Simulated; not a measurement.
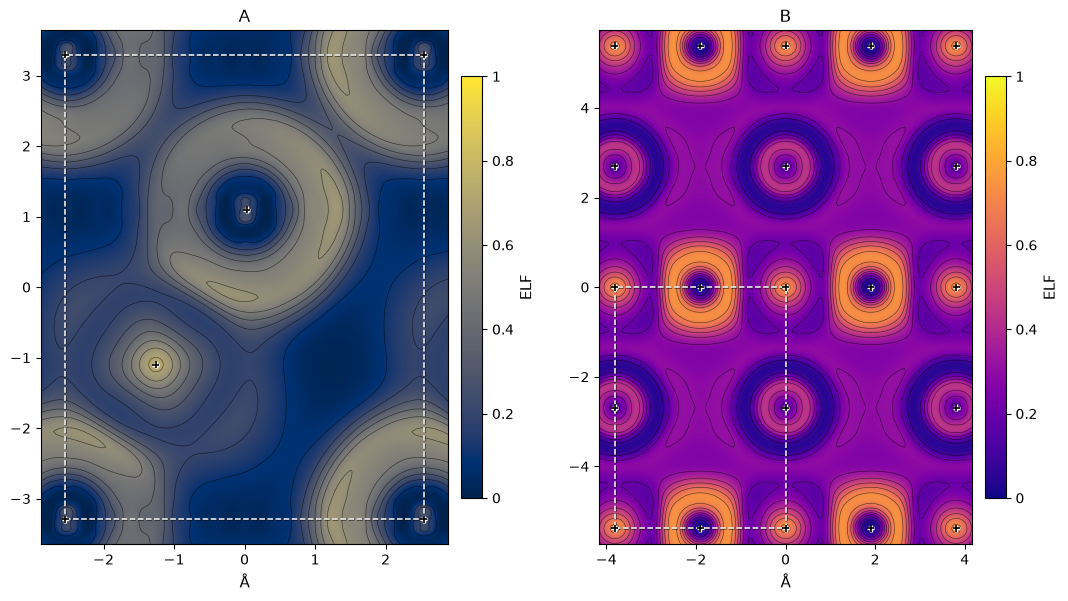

The ELF of 2 systems, each on a plane through atoms (crosses mark nuclei in the plane).

Theory: Kohn-Sham DFT of a periodic cell, LDA, built-in PAW.

System 1: NiTe2, the (110) plane of the conventional cell. Space group P-3m1; the program warned that a starting moment wasn't kept; spin-polarised, but the moments vanished.

System 2: MgNi3C, the (101̄) plane of the conventional cell. Space group Pm-3m; computed pressure about −11 GPa in this cell; the program warned that a starting moment wasn't kept; spin-polarised, but the moments vanished.

```
CELL_PARAMETERS angstrom
3.80890 0.00000 0.00000
0.00000 3.80890 0.00000
0.00000 0.00000 3.80890
ATOMIC_POSITIONS crystal
Ni 0.50000 0.50000 0.00000
Ni 0.50000 0.00000 0.50000
Ni 0.00000 0.50000 0.50000
Mg 0.00000 0.00000 0.00000
C 0.50000 0.50000 0.50000
```

Which map belongs to which system?

Panel A is system 1, NiTe2: the plane holds Te and Ni. Ni–Te (2.54 Å): the ELF reaches about 0.60 near the midpoint. Panel B is system 2, MgNi3C: the plane holds Ni, Mg and C. Ni–C (1.90 Å): the ELF peaks at about 0.75 in the valence shell of C, 0.6 Å from its nucleus, and is about 0.30 at the midpoint.

Wall times: LDA band structure (5 atoms), 9.8 s on 2 threads of Intel Xeon Platinum 8488C (Sapphire Rapids); LDA cell relaxation (3 atoms), 10 s on 2 threads of AMD EPYC 9R45 (Zen 5). Each time covers all that its run computed. The hosts were shared, so the times are rough. The program was a development build.
